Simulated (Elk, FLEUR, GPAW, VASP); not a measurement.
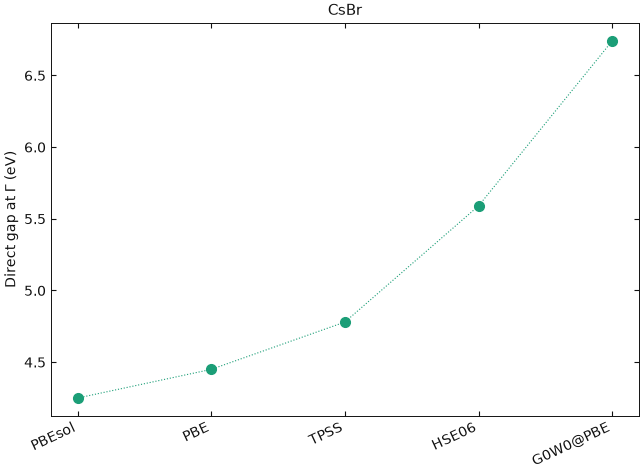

Direct gap at Γ, by several methods on one cell of CsCl-type CsBr, space group Pm-3m (No. 221), 2 atoms in the cell; cubic a = 4.326 Å. All runs are without spin-orbit coupling and carry no moments.

| method | program | Γ (eV) |
| --- | --- | --- |
| PBEsol | Elk | 4.25 |
| PBE | Elk | 4.45 |
| TPSS | GPAW | 4.78 |
| HSE06 | FLEUR | 5.59 |
| G0W0@PBE | VASP | 6.74 |

What does G0W0@PBEsol give? It was run as: PBEsol, VASP PAW PBE potentials, release 64 (Cs_sv_GW, Br_GW), 3×3×3 k mesh, 450 eV cutoff, Gaussian smearing of 0.01 eV (VASP), G0W0 with cutoff of the response function 150 eV, frequency points 64, empty bands 500 and GW iterations 1.

It starts from PBEsol, whose row gives 4.25 eV at Γ in another program. G0W0@PBEsol gives 6.69 eV at Γ, which is +2.44 eV from PBEsol at Γ.

How do the methods rank at Γ?

From low to high: PBEsol 4.25, PBE 4.45, TPSS 4.78, HSE06 5.59, G0W0@PBEsol 6.69, G0W0@PBE 6.74 eV. Too close to rank are G0W0@PBEsol against G0W0@PBE (different meshes, cutoffs and GW settings).

Settings. PBEsol: all-electron APW+lo, 6×6×6 k mesh, Fermi-Dirac smearing of 0.05 eV (Elk). PBE: all-electron APW+lo, 6×6×6 k mesh, Fermi-Dirac smearing of 0.05 eV (Elk 11.2.3 (patched build)). TPSS: GPAW PAW data sets (gpaw-data 1.2.1), 3×3×3 k mesh, 400 eV cutoff, Fermi-Dirac smearing of 0.001 eV (GPAW). HSE06: all-electron, 4×4×4 k mesh, Fermi-Dirac smearing of 0.05 eV (FLEUR MaX-R8.1 (patched build s14)). G0W0@PBE: PBE, VASP PAW PBE potentials, release 64 (Cs_sv_GW, Br_GW), 4×4×4 k mesh, 500 eV cutoff, Gaussian smearing of 0.01 eV (VASP), G0W0 with cutoff of the response function 150 eV, frequency points 64, empty bands 337 and GW iterations 1.

These are six of the 12 methods that were run on this cell. The runs come from different programs and meshes, which adds differences of its own. Spin-orbit coupling is left out, which matters for Cs and Br. LDA, GGA and most meta-GGA functionals understate gaps. TPSS and G0W0@PBEsol: the k mesh is coarse, so the values aren't converged. TPSS and G0W0@PBEsol: the PAW data sets were made with another functional. G0W0@PBEsol and G0W0@PBE: bands, screening cutoff and mesh are small and nothing is extrapolated, so the quasiparticle values aren't converged. TPSS: energy and the plain gap are those of the semilocal run; the hybrids' values are one shot on its orbitals and mesh. HSE06: core states are solved in the semilocal potential. The GW runs differ in bands or cutoffs. The GW values are at finite bands, cutoffs and mesh, short of the basis limit.

Wall-clock times with 2 atoms in the input: GPAW, 52 s on one thread. The hosts were shared, so the times are rough.
